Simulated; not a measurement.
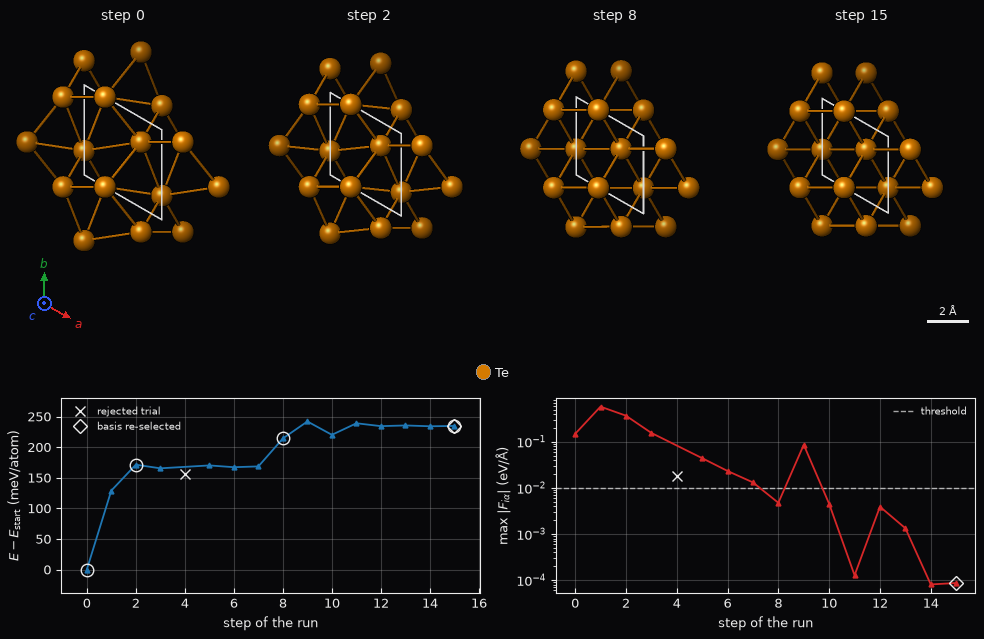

Frames of a relaxation of a crystal of Te (set up in P3_121), marked on the history of the run. A ball-and-stick model of the cell of the calculation, seen along the c axis.

The run lets cell and atoms move.

Method: Kohn-Sham DFT of a periodic cell, PBE, built-in PAW.

Input file:
```yaml
crystal:
  lattice:
    - [4.454, 0.0, 0.0]
    - [-2.227, 3.8572771485, 0.0]
    - [0.0, 0.0, 5.924]
  atoms:
    - { symbol: Te, position: [0.731, 0.731, 0.0] }
    - { symbol: Te, position: [0.0, 0.269, 0.6666666667] }
    - { symbol: Te, position: [0.269, 0.0, 0.3333333333] }
hamiltonian:
  xc: pbe
  pseudopotentials: { kind: paw }
kpoints:
  mp_grid: { grid: [7, 7, 5] }
scf:
  occupations: { method: fermi_dirac, width: 0.05 }
output:
  forces: true
  stress: true
  eigenvalues: true
  write_density: true
  write_potential: true
  elf: true
  volumetric_format: npy
relax:
  f_tol: 0.01
  max_steps: 40
  cell: { stress_tol: 0.05, p_target: 10.0 }
```

Command:
```bash
dft run input.yaml --threads 2 --pin off --max-ram 5632MiB --backend cpu --events-out ev --progress --plain --runs-dir out
```

Q: What happens along the run?

A: The energy rises by 235 meV per atom in 13 accepted moves (15 points after the start). With the target pressure of 10 GPa, the enthalpy E + pV changes by −215 meV per atom. The largest force component goes from 0.15 to under 0.0001 eV/Å. The pressure goes from 1.45 to 9.97 GPa. The line search rejected the trial step at point 4 of the run, counted from 0. The SCF was repeated once at an unchanged geometry on a basis and grid sized afresh for the cell, which shifted the energy by 0.5 meV per atom at most. The largest moves relative to the cell, 0.24 Å, are those of Te atoms. The volume changes by −21.2 %, with a = b 4.454 → 3.784 Å (−15.0 %), c 5.924 → 6.463 Å (+9.1 %). Among the contacts that change: Te–Te 3.469 → 3.068 Å, Te–Te 2.865 → 3.068 Å. The space group (tolerance 0.01 Å) goes from P3_121 (No. 152) to R-3m (No. 166). The run took 83 s on 2 threads of Intel(R) Xeon(R) Platinum 8259CL CPU @ 2.50GHz (Skylake/Cascade Lake) (shared host), peak memory 0.47 GiB. Energy changes below include the shifts from bases selected anew. From step 0 to 2: Te atoms move most (0.08 Å), volume −17.3 %, energy +171 meV per atom. From step 2 to 8: Te atoms move most (0.16 Å), volume −3.5 %, energy +42.9 meV per atom. From step 8 to 15: volume −1.4 %, energy +20.4 meV per atom.
